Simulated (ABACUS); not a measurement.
## Electronic-structure run, with input and output: BaTiO₃ (part 2 of 2)

The same run, continued: BaTiO₃ (5 atoms in the cell); Kohn-Sham DFT of a periodic cell, r2SCAN, SG15 ONCV 1.2 PBE, no spin polarisation (ABACUS 3.10.1); cutoff 1319.75 eV, 4×4×4 k-mesh, fermi-dirac of 0.05 eV. The structure derives from an entry of the Crystallography Open Database.

Geometry of the input (Å; fractional positions):
```
4.0060  0.0000  0.0000
0.0000  4.0060  0.0000
0.0000  0.0000  4.0060
Ba 0.5000  0.5000  0.5000
Ti 0.0000  0.0000  0.0000
O  0.0000  0.0000  0.5000
O  0.5000  0.0000  0.0000
O  0.0000  0.5000  0.0000
```

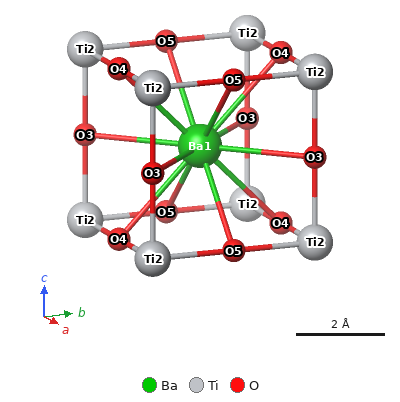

**Figure 1.** The input geometry (ball-and-stick view of the cell of the calculation, seen slightly off an axis; atoms are numbered from 1 in the order of the input). An atom can appear more than once, as a periodic image.

### Log, continued
```
 Density error is 10.1437702303
                          Error Threshold = 0.00545320521275
----------------------------------------------------------
     Energy           Rydberg                 eV
----------------------------------------------------------
 E_KohnSham     -261.4045170736      -3556.5909151399
 E_Harris       -253.5060673702      -3449.1269938070
 E_Fermi        0.8622453789         11.7314502267
----------------------------------------------------------

 PW ALGORITHM --------------- ION=   1  ELEC=   3--------------------------------

 Density error is 0.48984368773
                          Error Threshold = 0.00545320521275
----------------------------------------------------------
     Energy           Rydberg                 eV
----------------------------------------------------------
 E_KohnSham     -263.5673468945      -3586.0177245081
 E_Harris       -267.6512192767      -3641.5816588111
 E_Fermi        0.9695354693         13.1912067950
----------------------------------------------------------

 PW ALGORITHM --------------- ION=   1  ELEC=   4--------------------------------

 Density error is 0.202182717949
                          Error Threshold = 0.00122460921933
----------------------------------------------------------
     Energy           Rydberg                 eV
----------------------------------------------------------
 E_KohnSham     -263.5086932212      -3585.2197003428
 E_Harris       -265.8121856882      -3616.5603231941
 E_Fermi        0.7993653546         10.8759236069
----------------------------------------------------------

 PW ALGORITHM --------------- ION=   1  ELEC=   5--------------------------------

 Density error is 0.00321343876537
                          Error Threshold = 0.000505456794872
----------------------------------------------------------
     Energy           Rydberg                 eV
----------------------------------------------------------
 E_KohnSham     -263.5342251711      -3585.5670803422
 E_Harris       -263.8507564359      -3589.8737091381
 E_Fermi        0.8252513110         11.2281201112
----------------------------------------------------------

 PW ALGORITHM --------------- ION=   1  ELEC=   6--------------------------------

 Density error is 0.000862441878039
                          Error Threshold = 8.03359691343e-06
----------------------------------------------------------
     Energy           Rydberg                 eV
----------------------------------------------------------
 E_KohnSham     -263.5356638235      -3585.5866542115
 E_Harris       -263.4014450401      -3583.7605139797
 E_Fermi        0.8159603508         11.1017101128
----------------------------------------------------------

 PW ALGORITHM --------------- ION=   1  ELEC=   7--------------------------------

 Density error is 3.21464641387e-05
                          Error Threshold = 2.1561046951e-06
----------------------------------------------------------
     Energy           Rydberg                 eV
----------------------------------------------------------
 E_KohnSham     -263.5357501880      -3585.5878292614
 E_Harris       -263.4966271164      -3585.0555325650
 E_Fermi        0.8186868094         11.1388054852
----------------------------------------------------------

 PW ALGORITHM --------------- ION=   1  ELEC=   8--------------------------------

 Density error is 1.38230472646e-06
                          Error Threshold = 8.03661603468e-08
----------------------------------------------------------
     Energy           Rydberg                 eV
----------------------------------------------------------
 E_KohnSham     -263.5357591494      -3585.5879511869
 E_Harris       -263.5415973748      -3585.6673843192
 E_Fermi        0.8187773975         11.1400379994
----------------------------------------------------------

 PW ALGORITHM --------------- ION=   1  ELEC=   9--------------------------------

 Density error is 8.90695264807e-08
                          Error Threshold = 3.45576181616e-09
----------------------------------------------------------
     Energy           Rydberg                 eV
----------------------------------------------------------
 E_KohnSham     -263.5357594337      -3585.5879550550
 E_Harris       -263.5364507263      -3585.5973605743
 E_Fermi        0.8187483408         11.1396426631
----------------------------------------------------------

 PW ALGORITHM --------------- ION=   1  ELEC=  10--------------------------------

 Density error is 7.30833525441e-09
                          Error Threshold = 2.22673816202e-10
----------------------------------------------------------
     Energy           Rydberg                 eV
----------------------------------------------------------
 E_KohnSham     -263.5357594579      -3585.5879553849
 E_KS(sigma->0) -263.5357594579      -3585.5879553849
 E_Harris       -263.5359028899      -3585.5899068779
 E_band         -13.1452714832       -178.8505939278
 E_one_elec     -71.9122387346       -978.4162027269
 E_Hartree      58.7518589192        799.3600493934
 E_xc           -43.2263445986       -588.1245902528
 E_Ewald        -207.1490350439      -2818.4072117986
 E_entropy(-TS) -0.0000000000        -0.0000000001
 E_descf        0.0000000000         0.0000000000
 E_exx          0.0000000000         0.0000000000
 E_Fermi        0.8187422724         11.1395600976
----------------------------------------------------------

 charge density convergence is achieved
 final etot is -3585.5879554 eV
 EFERMI = 11.139560098 eV
The vacuum level is 10.606449062 eV

 STATE ENERGY(eV) AND OCCUPATIONS    NSPIN == 1
 1/10 kpoint (Cartesian) = 0.0000 0.0000 0.0000 (1747 pws)
       1       -49.3290      0.0312500
       2       -24.3158      0.0312500
       3       -24.3158      0.0312500
       4       -24.3158      0.0312500
       5       -15.5055      0.0312500
       6       -8.03626      0.0312500
       7       -7.40164      0.0312500
       8       -7.40164      0.0312500
       9     -0.0902810      0.0312500
      10     -0.0902810      0.0312500
      11     -0.0902810      0.0312500
      12        7.61570      0.0312500
      13        7.61570      0.0312500
      14        7.61570      0.0312500
      15        8.85881      0.0312500
      16        8.85881      0.0312500
      17        8.85881      0.0312500
      18        9.85879      0.0312500
      19        9.85879      0.0312500
      20        9.85879      0.0312500
      21        12.2477    7.40707e-12
      22        12.2477    7.40707e-12
      23        12.2477    7.40707e-12
      24        14.4261    8.88293e-31
      25        14.4261    8.88293e-31
      26        15.6936    8.69012e-42
      27        15.6936    8.69012e-42
      28        18.1617    3.17000e-63
      29        19.3220    2.64774e-73
      30        19.3220    2.64774e-73

 2/10 kpoint (Cartesian) = 0.062406 0.0000 0.0000 (1742 pws)
       1       -49.3286       0.187500
       2       -24.3435       0.187500
       3       -24.3149       0.187500
       4       -24.3149       0.187500
       5       -15.4431       0.187500
       6       -8.09665       0.187500
       7       -7.38716       0.187500
       8       -7.29769       0.187500
       9    -0.00451359       0.187500
      10    -0.00451359       0.187500
      11      0.0963126       0.187500
      12        6.73614       0.187500
      13        7.45090       0.187500
      14        7.45090       0.187500
      15        8.41290       0.187500
      16        8.41290       0.187500
      17        8.46328       0.187500
      18        8.77905       0.187500
      19        9.52526       0.187500
      20        9.52526       0.187500
      21        12.3126    1.21339e-11
      22        13.1831    3.33696e-19
      23        13.1831    3.33696e-19
      24        14.4287    5.05262e-30
      25        15.6723    7.98178e-41
      26        16.6746    1.57241e-49
      27        16.7989    1.30800e-50
      28        19.1580    4.22188e-71
      29        19.5950    6.76076e-75
      30        19.9092    1.26067e-77

 3/10 kpoint (Cartesian) = 0.12481 0.0000 0.0000 (1732 pws)
       1       -49.3281      0.0937500
       2       -24.3709      0.0937500
       3       -24.3139      0.0937500
       4       -24.3139      0.0937500
       5       -15.3787      0.0937500
       6       -8.23843      0.0937500
       7       -7.37257      0.0937500
       8       -7.09053      0.0937500
       9      0.0858558      0.0937500
      10      0.0858558      0.0937500
      11       0.281622      0.0937500
      12        5.88966      0.0937500
      13        7.18784      0.0937500
      14        7.18784      0.0937500
      15        8.07356      0.0937500
      16        8.12521      0.0937500
      17        8.18475      0.0937500
      18        8.18475      0.0937500
      19        9.26620      0.0937500
      20        9.26620      0.0937500
      21        12.3801    1.57341e-12
      22        13.9728    2.30626e-26
      23        13.9728    2.30626e-26
      24        14.4313    2.40014e-30
      25        16.5113    2.06024e-48
      26        17.7509    3.51918e-59
      27        18.3105    4.85476e-64
      28        18.9907    5.99871e-70
      29        20.4763    7.48373e-83
      30        20.4763    7.48373e-83

 4/10 kpoint (Cartesian) = 0.062406 0.062406 0.0000 (1743 pws)
       1       -49.3281       0.375000
       2       -24.3426       0.375000
       3       -24.3419       0.375000
       4       -24.3139       0.375000
       5       -15.3918       0.375000
       6       -7.99270       0.375000
       7       -7.35263       0.375000
       8       -7.30936       0.375000
       9      -0.120639       0.375000
      10      0.0891776       0.375000
      11       0.171190       0.375000
      12        6.43323       0.375000
      13        6.88674       0.375000
      14        7.32931       0.375000
      15        7.42682       0.375000
      16        7.97345       0.375000
      17        8.50569       0.375000
      18        8.97424       0.375000
      19        9.05115       0.375000
      20        9.52761       0.375000
      21        13.1466    1.38262e-18
      22        13.2747    1.06746e-19
      23        13.5556    3.87689e-22
      24        15.0056    9.86040e-35
      25        16.4956    1.12686e-47
      26        17.3527    4.04940e-55
      27        17.8631    1.49163e-59
      28        19.3682    1.26271e-72
      29        19.7702    4.06347e-76
      30        19.9589    9.34161e-78

 5/10 kpoint (Cartesian) = 0.12481 0.062406 0.0000 (1738 pws)
       1       -49.3276       0.375000
       2       -24.3694       0.375000
       3       -24.3410       0.375000
       4       -24.3130       0.375000
       5       -15.3393       0.375000
       6       -7.99141       0.375000
       7       -7.32633       0.375000
       8       -7.19385       0.375000
       9     -0.0482006       0.375000
      10      0.0507767       0.375000
      11       0.188322       0.375000
      12        5.80148       0.375000
      13        6.61543       0.375000
      14        6.70645       0.375000
      15        7.25374       0.375000
      16        7.76193       0.375000
      17        8.63383       0.375000
      18        8.67707       0.375000
      19        8.88713       0.375000
      20        9.51636       0.375000
      21        13.2412    2.08550e-19
      22        13.9821    7.66312e-26
      23        14.1292    4.03687e-27
      24        15.1120    1.17554e-35
      25        17.3567    3.73843e-55
      26        18.2834    3.33886e-63
      27        19.3391    2.26010e-72
      28        19.4229    4.22614e-73
      29        19.8183    1.55535e-76
      30        20.5603    5.57978e-83

 6/10 kpoint (Cartesian) = 0.12481 0.12481 0.0000 (1746 pws)
       1       -49.3271      0.0937500
       2       -24.3679      0.0937500
       3       -24.3679      0.0937500
       4       -24.3121      0.0937500
       5       -15.2990      0.0937500
       6       -7.71154      0.0937500
       7       -7.29924      0.0937500
       8       -7.29924      0.0937500
       9      -0.158121      0.0937500
      10      -0.158121      0.0937500
      11       0.297296      0.0937500
      12        5.57854      0.0937500
      13        5.98036      0.0937500
      14        6.04540      0.0937500
      15        7.36354      0.0937500
      16        7.36354      0.0937500
      17        8.18998      0.0937500
      18        9.12978      0.0937500
      19        9.12978      0.0937500
      20        9.94158      0.0937500
      21        13.9923    1.56140e-26
      22        13.9923    1.56140e-26
      23        14.4528    1.56242e-30
      24        15.3049    6.20458e-38
      25        18.3569    1.91748e-64
      26        18.5755    2.42028e-66
      27        18.9225    2.34492e-69
      28        20.6896    1.04948e-84
      29        20.6896    1.04948e-84
      30        21.6791        0.00000

[... levels at 4 further k points ...]

------------------------------------------------------------------------------------------
 TOTAL-FORCE (eV/Angstrom)
------------------------------------------------------------------------------------------
                       Ba1         0.0000000000         0.0000000000         0.0000000000
                       Ti1         0.0000000000         0.0000000000         0.0000000000
                        O1         0.0000000000         0.0000000000         0.0000000000
                        O2         0.0000000000         0.0000000000         0.0000000000
                        O3         0.0000000000         0.0000000000         0.0000000000
------------------------------------------------------------------------------------------

----------------------------------------------------------------
 TOTAL-STRESS (KBAR)
----------------------------------------------------------------
       -22.3510030155         0.0000000000         0.0000000000
         0.0000000000       -22.3510030155        -0.0000000000
         0.0000000000        -0.0000000000       -22.3510030155
----------------------------------------------------------------
 TOTAL-PRESSURE: -22.351003 KBAR

 --------------------------------------------
 !FINAL_ETOT_IS -3585.5879553849440526 eV
 --------------------------------------------
```

### Standard output
```
ABACUS v3.10.1

               Atomic-orbital Based Ab-initio Computation at UStc

 dft_functional readin is: MGGA_X_R2SCAN+MGGA_C_R2SCAN
 dft_functional in pseudopot file is: PBE
 Please make sure this is what you need
 dft_functional readin is: MGGA_X_R2SCAN+MGGA_C_R2SCAN
 dft_functional in pseudopot file is: PBE
 Please make sure this is what you need
 dft_functional readin is: MGGA_X_R2SCAN+MGGA_C_R2SCAN
 dft_functional in pseudopot file is: PBE
 Please make sure this is what you need

%%%%%%%%%%%%%%%%%%%%%%%%%%%%%%%%%%%%%%%%%%%%%%%%%%%%%%%%%%%%%%%%%%%%%%%%%%%%%%%%%%%%%%%%%%%%%%%%%%%%%%%%%
 Warning: the number of valence electrons in pseudopotential > 2 for Ba: [Xe] 6s2
 Warning: the number of valence electrons in pseudopotential > 4 for Ti: [Ar] 3d2 4s2
 Pseudopotentials with additional electrons can yield (more) accurate outcomes, but may be less efficient.
 If you're confident that your chosen pseudopotential is appropriate, you can safely ignore this warning.
%%%%%%%%%%%%%%%%%%%%%%%%%%%%%%%%%%%%%%%%%%%%%%%%%%%%%%%%%%%%%%%%%%%%%%%%%%%%%%%%%%%%%%%%%%%%%%%%%%%%%%%%%

 UNIFORM GRID DIM        : 48 * 48 * 48
 UNIFORM GRID DIM(BIG)   : 48 * 48 * 48
func,idMGGA_X_R2SCAN 497
func,idMGGA_C_R2SCAN 498
 ---------------------------------------------------------
 Self-consistent calculations for electrons
 ---------------------------------------------------------
 SPIN    KPOINTS         PROCESSORS  THREADS
 1       10              4           4
 ---------------------------------------------------------
 Use plane wave basis
 ---------------------------------------------------------
 ELEMENT NATOM       XC
 Ba      1
 Ti      1
 O       3
 ---------------------------------------------------------
 Initial plane wave basis and FFT box
 ---------------------------------------------------------
 -------------------------------------------
 SELF-CONSISTENT :
 -------------------------------------------
 START CHARGE      : atomic
 ITER       ETOT/eV          EDIFF/eV         DRHO         DKIN
 DA1     -3.57265985e+03   0.00000000e+00   2.1813e+00   4.3820e-01
 DA2     -3.55659092e+03   1.60689306e+01   1.0144e+01   1.1912e+00
 DA3     -3.58601772e+03  -2.94268094e+01   4.8984e-01   2.7767e-01
 DA4     -3.58521970e+03   7.98024165e-01   2.0218e-01   1.3783e-01
 DA5     -3.58556708e+03  -3.47379999e-01   3.2134e-03   1.4628e-02
 DA6     -3.58558665e+03  -1.95738693e-02   8.6244e-04   1.0321e-02
 DA7     -3.58558783e+03  -1.17504981e-03   3.2146e-05   1.6039e-03
 DA8     -3.58558795e+03  -1.21925585e-04   1.3823e-06   4.2181e-04
 DA9     -3.58558796e+03  -3.86801526e-06   8.9070e-08   9.4995e-05
 DA10    -3.58558796e+03  -3.29987278e-07   7.3083e-09   5.0192e-05
----------------------------------------------------------------
 TOTAL-STRESS (KBAR)
----------------------------------------------------------------
       -22.3510030155         0.0000000000         0.0000000000
         0.0000000000       -22.3510030155        -0.0000000000
         0.0000000000        -0.0000000000       -22.3510030155
----------------------------------------------------------------
 TOTAL-PRESSURE: -22.351003 KBAR
```

### Key numbers

| quantity | value |
| --- | --- |
| outcome | converged |
| space group (tolerance 0.01 Å) | Pm-3m (221) |
| electrons treated | 40 |
| free energy | −3585.5880 eV |
| Fermi energy | 11.140 eV |
| gap on the k-point mesh | 2.25 eV |
| pressure | −2.24 GPa |
| largest force (length of the vector) | under 0.001 eV/Å |

Hardware: 4 MPI ranks of Intel Xeon Platinum 8375C (Ice Lake). The host was shared with other jobs.
